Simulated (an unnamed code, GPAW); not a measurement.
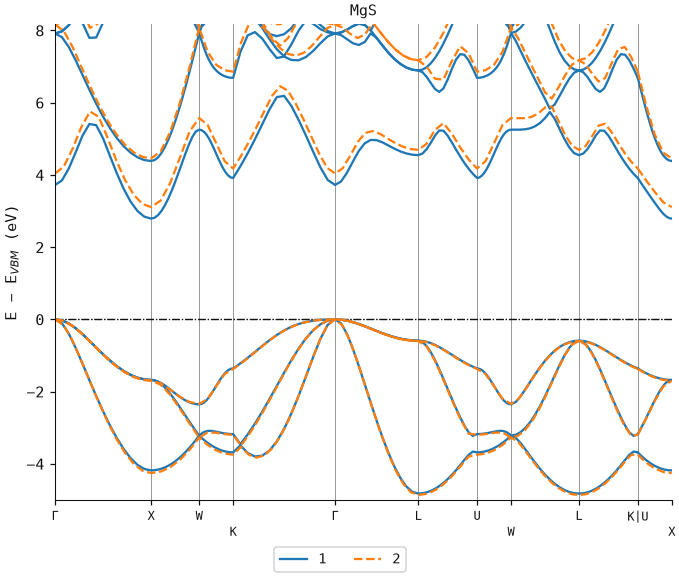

Band structures of rocksalt MgS, space group Fm-3m, 2 atoms in the primitive cell (cubic a = 5.203 Å), by two methods on the same cell. Each is counted from its own valence-band top.

> Which curve is which? The methods: TPSS (GPAW), PBE (unnamed code).

1 is PBE (unnamed code); 2 is TPSS (GPAW). PBE (unnamed code) gives a gap of 2.79 eV along the path and TPSS (GPAW) gives a gap of 3.11 eV along the path.

Settings. PBE (unnamed code): unnamed-code PAW, no spin polarisation, no spin-orbit coupling, 9×9×9 k mesh, 420 eV cutoff, Fermi-Dirac smearing of 0.05 eV (unnamed code). TPSS (GPAW): GPAW PAW data sets (gpaw-data 1.2.1), no spin polarisation, no spin-orbit coupling, 7×7×7 k mesh, 800 eV cutoff, Fermi-Dirac smearing of 0.05 eV (GPAW).

The two runs differ in program as well. LDA, GGA and most meta-GGA functionals understate gaps. TPSS (GPAW): the PAW data sets were made with another functional.
